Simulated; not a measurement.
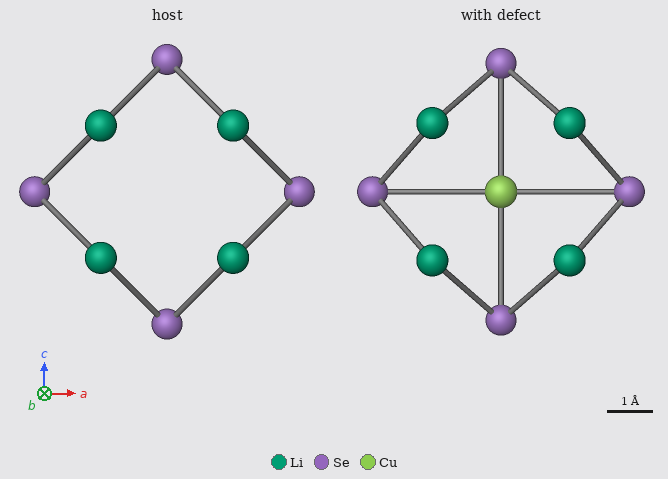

Left: perfect Li$_{2}$Se. Right: the same region with one point defect, after relaxing the atoms in a supercell of 48 sites. The picture is a ball-and-stick view of the atoms within 4.6 Å of one point, in a slice 4.2 Å thick across the line of sight, seen along the b axis.

All numbers below come from DFT PBE, scalar-relativistic, plane waves, PAW. (plane-wave cutoff 420 eV; k-point mesh 2 × 2 × 2; occupations gaussian; smearing width 0.01 eV; mesh shifted by (0.5, 0.5, 0.5); collinear spin) The cell is small and the k-mesh coarse, so the numbers are rough. A uniform background neutralises the charged cell. The axes drawn are those of the host's conventional cell.

Q: What kind of defect was made?

A: An extra copper atom is put between the host's atoms (an interstitial).

The charge state of the cell is +1.

Q: How does the lattice respond?

A: The Cu atom starts with 8 Li at 2.60 Å, 6 Se at 3.00 Å around its place and ends with 8 Li at 2.70 Å, 6 Se at 2.91 Å. Of the host's atoms, a lithium atom moves furthest from its site, by 0.10 Å. The cell ends without a net magnetic moment.

Wall-clock times, where recorded: PBE single point (48 atoms), 11 s on 4 threads of Arm Neoverse V1; PBE relaxation (49 atoms), 1.7 min on 4 threads of Arm Neoverse V2. This isn't a like-for-like benchmark. The machines were shared, and the program was a development build.
